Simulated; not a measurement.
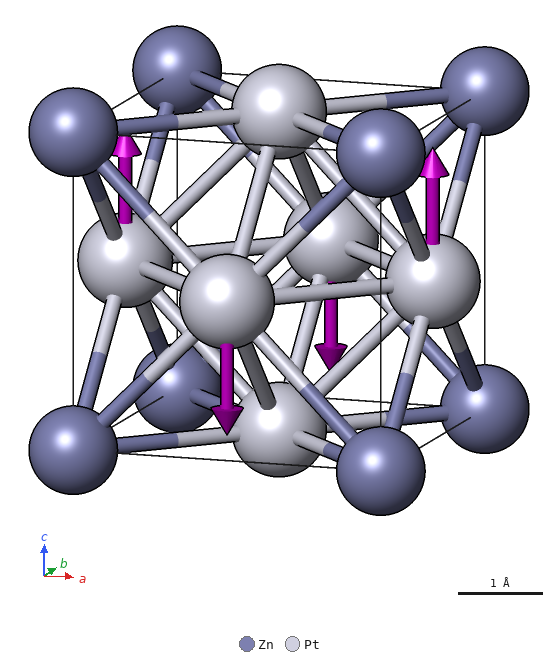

The lowest optical mode of solid ZnPt3, space group Pm-3m (No. 221), at the zone centre. Displacements are drawn as purple arrows; their common scale and sign are arbitrary. The picture is a ball-and-stick view of the cell of the calculation, seen slightly off an axis.

Level of theory: DFT PBEsol, scalar-relativistic, plane waves, PAW. Settings: plane-wave cutoff 420 eV; k-point mesh 12 × 12 × 12; occupations fermi dirac; smearing width 0.15 eV; no spin polarisation.

The frequencies depend somewhat on the k-mesh and the smearing.

Q: Is this crystal at a minimum with respect to the drawn distortion?

A: Yes: this softest mode has a real frequency, and so have all others here. That speaks for this wave vector alone: the rest of the zone isn't judged here. This is the T₂u mode (triply degenerate; one member of the set is drawn) at 110 cm⁻¹, the lowest optical level, silent by symmetry (neither infrared- nor Raman-active). The Zn atoms stay at rest; atoms of one kind move against one another, with no net shift of their sublattice.

Timing: a run of the PBEsol phonon calculation behind this took 14 min (wall time) on one thread of Arm Neoverse N1, with a peak memory of 2 GiB. The command was `dft run input.yaml --threads 1 --pin off --max-ram 3072MiB --backend cpu --events-out ev --progress --plain --runs-dir out`. The host was shared, and the program was a development build.
